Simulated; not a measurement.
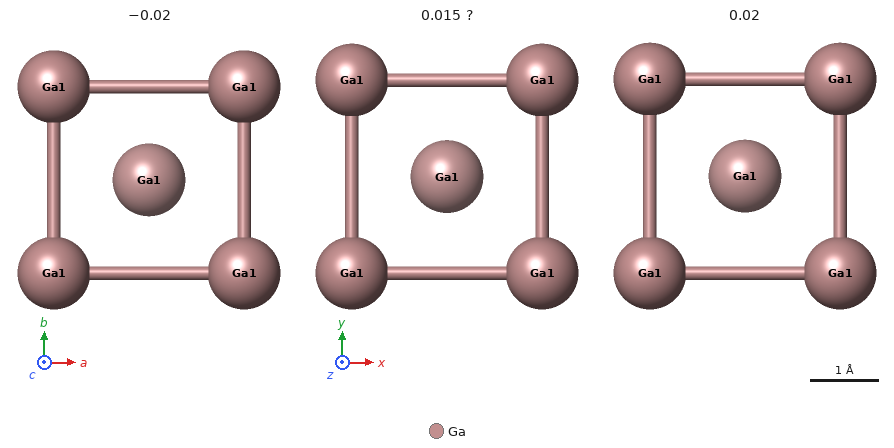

A scan of a crystal of Ga (I4/mmm): the cell is strained along y alone, with the atoms kept at their fractional coordinates. x, y and z are the Cartesian axes of the input. Style: ball-and-stick. Shown: the conventional cell (2 times the calculation's cell), along the c axis. Lengths and directions refer to the drawn axes.

All numbers below come from DFT PBEsol, scalar-relativistic, plane waves, PAW. Set-up: plane-wave cutoff 420 eV; k-point mesh 24 × 24 × 24; occupations gaussian; smearing width 0.15 eV; no spin polarisation. Energies (free energies at the smearing named) are counted from the cell as listed in its source, which wasn't relaxed.

```tsv
strain	energy change (meV/atom)
−0.0200	2.64
−0.0150	1.63
−0.0100	0.87
−0.0050	0.35
0.0000	0.00
0.0050	−0.19
0.0100	−0.23
0.0150	?
0.0175	0.05
0.0200	0.25
```

Fill in the missing row.

A straight line between the two neighbours gives −0.04 meV/atom. A cubic through the four nearest rows (0.0050, 0.0100, 0.0175, 0.0200) gives, with Lagrange weights, (−0.0667)(−0.19) + (0.3333)(−0.23) + (1.0667)(0.05) + (−0.3333)(0.25) = −0.09 meV/atom. The calculation gives −0.09 meV/atom, so the cubic is right to the digits shown and the straight line 0.05 meV/atom too high, as the curve bends upwards here.

The whole profile:

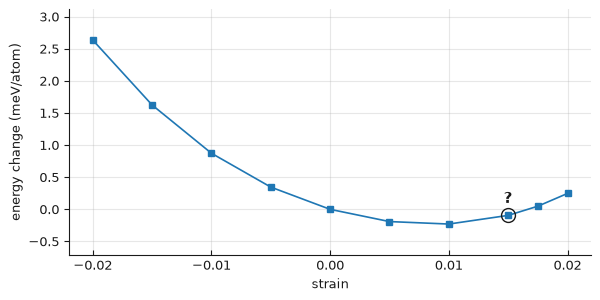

Run times: 10 of the runs behind this (PBEsol single point) took 9.1 to 32 s of wall time each (median 26 s), on one thread of Arm Neoverse V1 or Arm Neoverse V2. Launch command: `dft run input.yaml --threads 1 --pin off --max-ram 2560MiB --backend cpu --events-out ev --progress --plain --runs-dir out`. The hosts were shared, and the program was a development build.
